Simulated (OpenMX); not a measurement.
# YSb: 7 runs along one coordinate

System: YSb (Fm-3m, 2 atoms in the cell).
Method: Kohn-Sham DFT of a periodic cell, PBE, OpenMX 2013 PBE set, no spin polarisation (OpenMX 3.8.5).

The 7 runs differ only in the geometry, by an even scaling of the cell at fixed fractional positions. The structure derives from an entry of the Crystallography Open Database.

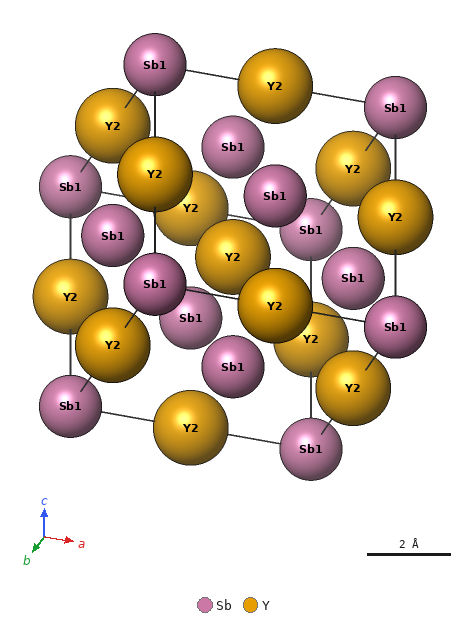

Figure 1. The structure of run 4 (spheres-only view of the cell 4 times as large as that of the calculation, set on its symmetry axes, seen at an oblique angle; atoms are numbered from 1 in the order of the input).

**Input of run 4**
```
System.CurrrentDirectory             ./
System.Name                          YSb
DATA.PATH                            ./DFT_DATA13
level.of.stdout                      1
level.of.fileout                     0
Species.Number                       2
<Definition.of.Atomic.Species
  Sb  Sb7.0-s3p2d2           Sb_PBE13
  Y   Y8.0-s3p2d2            Y_PBE13
Definition.of.Atomic.Species>

Atoms.Number                         2
Atoms.SpeciesAndCoordinates.Unit     FRAC
<Atoms.SpeciesAndCoordinates
    1  Sb    0.0000000000    0.0000000000    0.0000000000   7.500  7.500
    2  Y     0.5000000000    0.5000000000    0.5000000000   5.500  5.500
Atoms.SpeciesAndCoordinates>

Atoms.UnitVectors.Unit               Ang
<Atoms.UnitVectors
     0.0000000000    3.0950000000    3.0950000000
     3.0950000000    0.0000000000    3.0950000000
     3.0950000000    3.0950000000    0.0000000000
Atoms.UnitVectors>

scf.XcType                           GGA-PBE
scf.SpinPolarization                 off
scf.ElectronicTemperature            580.226
scf.energycutoff                     350.0
scf.maxIter                          100
scf.EigenvalueSolver                 band
scf.Kgrid                            9 9 9
scf.Mixing.Type                      rmm-diisk
scf.Init.Mixing.Weight               0.05
scf.Min.Mixing.Weight                0.001
scf.Max.Mixing.Weight                0.3
scf.Mixing.History                   25
scf.Mixing.StartPulay                8
scf.criterion                        1.0e-8
scf.stress.tensor                    on
MD.Type                              nomd
```

Command:
```bash
openmx YSb.dat -nt 1 > YSb.std
```

Run 5 has the same physical settings and fractional positions; its lattice vectors (Å) are:
```
   0.000000    3.115497    3.115497
   3.115497    0.000000    3.115497
   3.115497    3.115497    0.000000
```

**Results, with one run withheld**

| run | volume per atom (Å³) | free energy per atom, from the lowest run given (meV) |
| --- | --- | --- |
| 1 | 27.868 | 35.48 |
| 2 | 28.461 | 17.86 |
| 3 | 29.054 | 6.36 |
| 4 | 29.647 | 0.00 |
| 5 | 30.240 | ? |
| 6 | 30.833 | 1.23 |
| 7 | 31.426 | 8.10 |

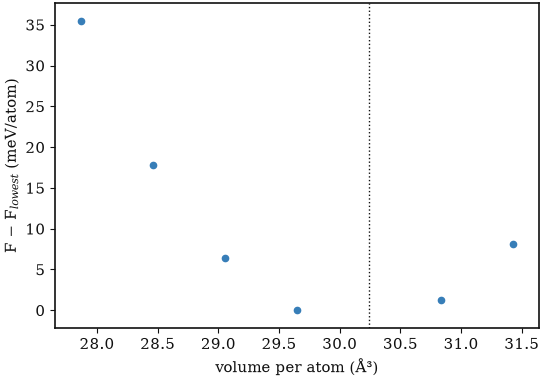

Figure 2. Free energy per atom of the runs given; the dotted line marks run 5.

Estimate the energy of run 5 from the others.

A cubic polynomial in V^(−2/3) (the Birch–Murnaghan form), fitted to the 6 runs given, misses them by at most 0.09 meV per atom. With x = V^(−2/3) − 0.10473 Å⁻², it reads F = 1.0336 + 3573.9 x + 1.2066e+06 x² − 1.0379e+05 x³ (meV per atom). At run 5 it gives −1.55 meV per atom, and the run itself gives −1.73. The fit has its minimum at 30.142 Å³ per atom, where V d²F/dV² gives 60.8 GPa: the bulk modulus at this level, since symmetry fixes the shape and the positions.

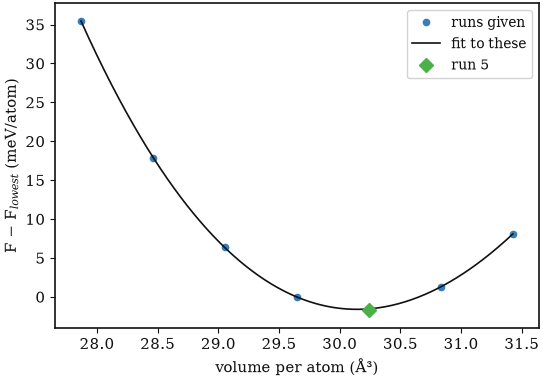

Figure 3. The fit and the withheld run.

**Some lines of the output (run 5)**
```
[...]
  Cell_Volume =    408.139506312220 (Bohr^3)
        Total energy (Hartree) at MD = 1
   kloop=0
   kloop=1
   kloop=364
```

Notes: With a small basis of atomic orbitals these values can differ much from converged plane-wave results.

Timing: 7 timed runs behind this (PBE single point; inputs of 2 atoms) needed 1.9 to 3.2 min of wall time each (median 2.5 min), on one thread of Intel Xeon Platinum 8375C (Ice Lake). The hosts were shared, so the times are rough.
